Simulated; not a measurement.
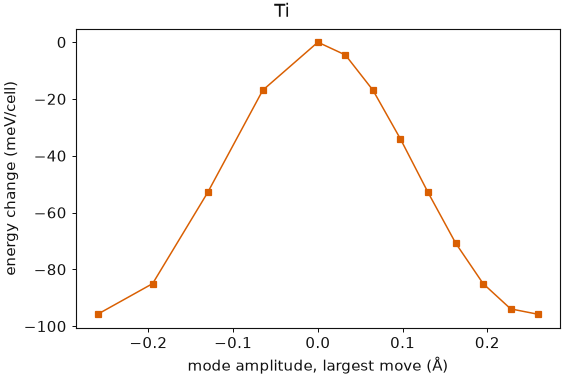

The picture above shows the energy change against mode amplitude for Ti, space group Im-3m (No. 229).

Starting cell:
```
CELL_PARAMETERS angstrom
-1.64100 1.64100 1.64100
1.64100 -1.64100 1.64100
3.28200 3.28200 0.00000
ATOMIC_POSITIONS crystal
Ti 0.00000 0.00000 0.00000
Ti 0.50000 0.50000 0.50000
```

Displacement pattern for amplitude 1 (x, y, z for each atom, in the order of the cell):
```csv
atom,x,y,z
Ti1,0.71,-0.71,0.00
Ti2,-0.71,0.71,0.00
```

Calculation: a normal mode of the cell frozen into a crystal at growing amplitude, by plane-wave density functional theory with PAW datasets, free energies less that of the undisturbed cell, pressure positive in compression; scalar-relativistic. Level: PBEsol, no spin polarisation.

- wave cutoff: 420 eV
- k mesh: 18×18×10
- occupations: Gaussian
- smearing width: 0.15 eV
- k shift: (0, 0, 0) (mesh steps)
- start: as given

The points at mode amplitude −0.195, −0.065, 0.13 and 0.26 follow from computed ones by symmetry.

From this curve and the settings, what does the calculation give for the force along the mode and pressure at the same points?

The force along the mode goes from 0.07 eV/Å at mode amplitude −0.2600 Å to −0.07 eV/Å at 0.2600 Å, not monotonically, with a low of −0.57 eV/Å at −0.1300 Å and a high of 0.57 eV/Å at 0.1300 Å, and changes sign near −0.250 Å, 0.000 Å and 0.251 Å. The pressure goes from −6.135 GPa at mode amplitude −0.2600 Å to −6.135 GPa at 0.2600 Å, not monotonically, with a low of −6.665 GPa at 0.0000 Å.

```
mode amplitude, largest move (Å)  force along the mode (eV/Å)  pressure (GPa)
                         -0.2600                         0.07          -6.135
                         -0.1950                        -0.37          -6.381
                         -0.1300                        -0.57          -6.538
                         -0.0650                        -0.47          -6.627
                          0.0000                         0.00          -6.665
                          0.0325                         0.27          -6.654
                          0.0650                         0.47          -6.627
                          0.0975                         0.57          -6.588
                          0.1300                         0.57          -6.538
                          0.1625                         0.50          -6.471
                          0.1950                         0.37          -6.381
                          0.2275                         0.17          -6.267
                          0.2600                        -0.07          -6.135
```

Caveats: reference crystal is not relaxed.

Run times: 9 of the runs behind this (PBEsol single point; inputs of 2 atoms) needed 5.1 to 7.5 s of wall time each (median 5.5 s), on 2 threads of Arm Neoverse V2. Launch command: `dft run input.yaml --threads 2 --pin off --max-ram 5120MiB --backend cpu --events-out ev --progress --plain --runs-dir out`. The hosts were shared, and the program was a development build.
